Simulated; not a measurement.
System: B₂Ru, space group Pmmn (No. 59).

Starting cell:
```cif
data_structure
_symmetry_space_group_name_H-M 'P 1'
_symmetry_Int_Tables_number 1
_cell_length_a 2.8650
_cell_length_b 4.6450
_cell_length_c 4.0450
_cell_angle_alpha 90.000
_cell_angle_beta 90.000
_cell_angle_gamma 90.000
_cell_volume 53.83
loop_
_atom_site_label
_atom_site_type_symbol
_atom_site_fract_x
_atom_site_fract_y
_atom_site_fract_z
_atom_site_occupancy
B1 B 0.00000 0.80900 0.36100 1
B2 B 0.00000 0.19100 0.36100 1
B3 B 0.50000 0.30900 0.63900 1
B4 B 0.50000 0.69100 0.63900 1
Ru1 Ru 0.00000 0.00000 0.84920 1
Ru2 Ru 0.50000 0.50000 0.15080 1
```

Method: volume and cell lengths of one structure relaxed by several density functionals; plane waves with PAW datasets, Γ-centred k mesh. All runs: no spin polarisation.

- occupations: Gaussian
- smearing width: 0.1 eV

The space group named is that of the starting cell.

Predict the volume by functional. The cases: PBE+D3(BJ); PBEsol; PBE.

PBE+D3(BJ) gives 8.835 Å³/atom, PBEsol 8.842 Å³/atom and PBE 9.037 Å³/atom.

| functional | volume (Å³/atom) |
| --- | --- |
| PBE+D3(BJ) | 8.835 |
| PBEsol | 8.842 |
| PBE | 9.037 |

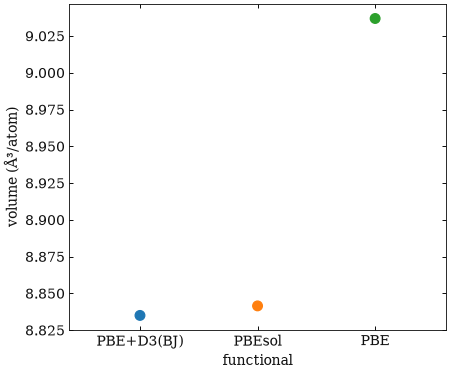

Wall times with 6 atoms in the input, where recorded: PBEsol cell relaxation, 44 s; PBE+D3(BJ) cell relaxation, 45 s; PBE cell relaxation, 50 s. They ran on 2 threads of Arm Neoverse V2. This isn't a like-for-like benchmark. The hosts were shared with other jobs. The program was a development build.
